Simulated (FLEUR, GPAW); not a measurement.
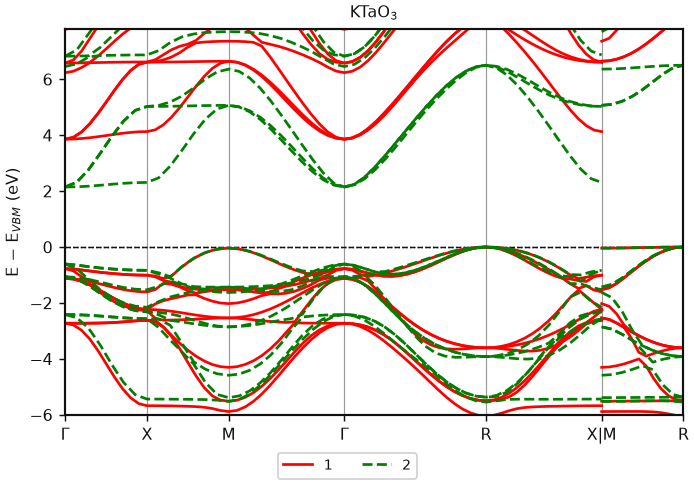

Band structures of cubic perovskite-type KTaO₃, space group Pm-3m, 5 atoms in the cell (cubic a = 3.988 Å), by two methods on the same cell. Each is counted from its own valence-band top.

Which curve is which? The methods: PBEsol+U (8 eV) (GPAW), Wu-Cohen GGA (FLEUR).

Answer. 1 is PBEsol+U (8 eV) (GPAW); 2 is Wu-Cohen GGA (FLEUR). PBEsol+U (8 eV) (GPAW) gives a gap of 3.86 eV along the path and Wu-Cohen GGA (FLEUR) gives a gap of 2.15 eV along the path.

Settings. PBEsol+U (8 eV) (GPAW): Ta d U = 8 eV, PAW data sets generated in the run's folder for this functional, no spin polarisation, no spin-orbit coupling, 7×7×7 k mesh, 800 eV cutoff, Fermi-Dirac smearing of 0.05 eV (GPAW). Wu-Cohen GGA (FLEUR): Wu-Cohen GGA, all-electron, no spin polarisation, no spin-orbit coupling, 7×7×7 k mesh, Fermi-Dirac smearing of 0.05 eV (FLEUR).

Bands are joined in order of energy. The two runs differ in program as well. Spin-orbit coupling is left out, which matters for Ta. LDA, GGA and most meta-GGA functionals understate gaps. The cell is at 7 GPa in PBEsol+U.

Wall time with 5 atoms in the input: PBEsol+U band structure in GPAW, 5.9 min on one thread of Intel Xeon at 2.5 GHz (Skylake/Cascade Lake). Time covers all that its run computed. The hosts were shared with other jobs, which can slow a run.
